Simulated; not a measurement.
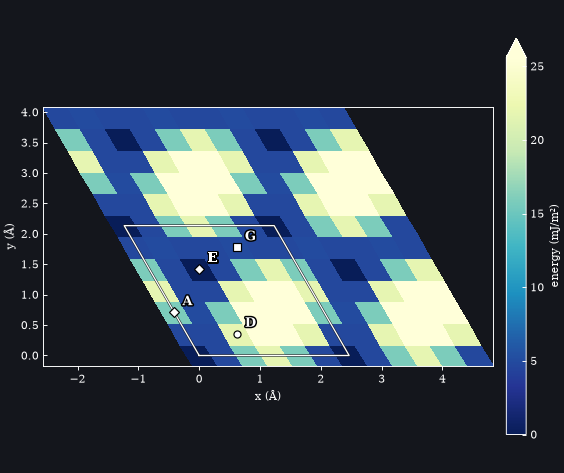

A bilayer of two C sheets, the upper one turned by 180 degrees about the normal (4 atoms in the cell). 
- The upper layer of a bilayer is slid over the lower one; relaxed at each slide: nothing; the origin of the map has C3 above C1; the distance between the facing planes is held at 3.41 Å.
- Places are given modulo a cell vector. The map is drawn in real space over the plane of the slide.
- The grid has 6 × 6 points; 7 points were computed and 29 follow by symmetry.
- All energies are given in mJ/m² relative to the lowest grid point.
- At a held distance the lowest stacking need not be the one that binds best once the distance relaxes.
- Theory: DFT PBE+D3(BJ), scalar-relativistic, plane waves, PAW. Settings: cutoff 420 eV, k-mesh 15×15×1, gaussian smearing 0.1 eV, no spin polarisation.

The picture shows one coloured cell a grid point, the outline of one cell of the 2 × 2 shown, one colour for all values above the top of the scale, lettered points.

### What kind of point is each of A, D, E, G: minimum, saddle, maximum or slope?

A: on a slope; D: on a slope; E: minimum; G: saddle point. (In these two coordinates alone; a stationary point may lie a little off the grid point.)

### Rank the lettered points by energy, lowest first.

E (0.0 mJ/m²), G (4.9 mJ/m²), A (15.8 mJ/m²), D (21.7 mJ/m²).

PAW datasets: the set soft_1.

Run time: the run behind this (4 atoms in its input) took 43 s on one thread of Intel Xeon Platinum 8488C (Sapphire Rapids). Launch command: `dft run input.yaml --threads 1 --pin off --max-ram 3072MiB --backend cpu --events-out ev --progress --plain --runs-dir out`. The host was shared, and the program was a development build.
